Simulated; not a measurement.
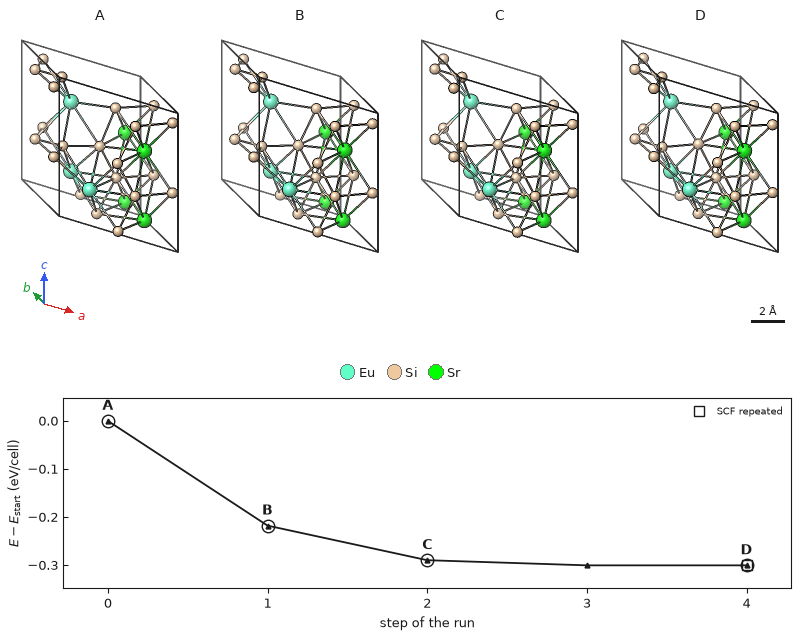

Frames of a relaxation of a defect cell of composition Sr4Eu3Si16, marked on the history of the run. Style: ball-and-stick. Shown: the cell of the calculation (origin shifted), slightly off an axis.

Atoms near the defect were shaken at random by about 0.05 Å in each direction, so part of the fall in energy undoes that.

All numbers below come from an electronic-structure code, DFT PBE, scalar-relativistic, plane waves, PAW. Set-up: plane-wave cutoff 420 eV; k-point mesh 3 × 3 × 3; occupations gaussian; smearing width 0.05 eV; collinear spin; atoms relaxed in a fixed cell; force threshold 0.03 eV/Å; at most 40 steps.

Question: Describe the path.

Answer: After 3 accepted moves (4 points after the start) the energy has fallen by 0.300 eV per cell of the calculation. Largest force component: 1 eV/Å at the start, 0.027 eV/Å at the end. 1 step only repeated the SCF at the same geometry. A Si atom moves most: 0.17 Å along [−2 2 3]. By element the largest moves are Si 0.17 Å, Sr 0.05 Å, Eu 0.02 Å. The lattice vectors keep their values. Among the contacts that change: Eu–Si 3.418 → 3.268 Å, Si–Si 2.316 → 2.456 Å, Si–Sr 3.317 → 3.178 Å, Si–Sr 3.378 → 3.244 Å. The run took 5.3 min on 8 threads of Arm Neoverse V1, with other jobs on the host, peak memory 3.1 GiB. From step 0 to 1: a Si atom moves most (0.10 Å), energy −0.218 eV per cell of the calculation. From step 1 to 2: a Sr atom moves most (0.06 Å), energy −71.9 meV per cell of the calculation. From step 2 to 4: a Si atom moves most (0.05 Å), energy −10.7 meV per cell of the calculation.

Limits of the set-up: the periodic images lie only 7.5 Å apart, so the values are limited by the cell's size; 4f states are treated without a Hubbard U.
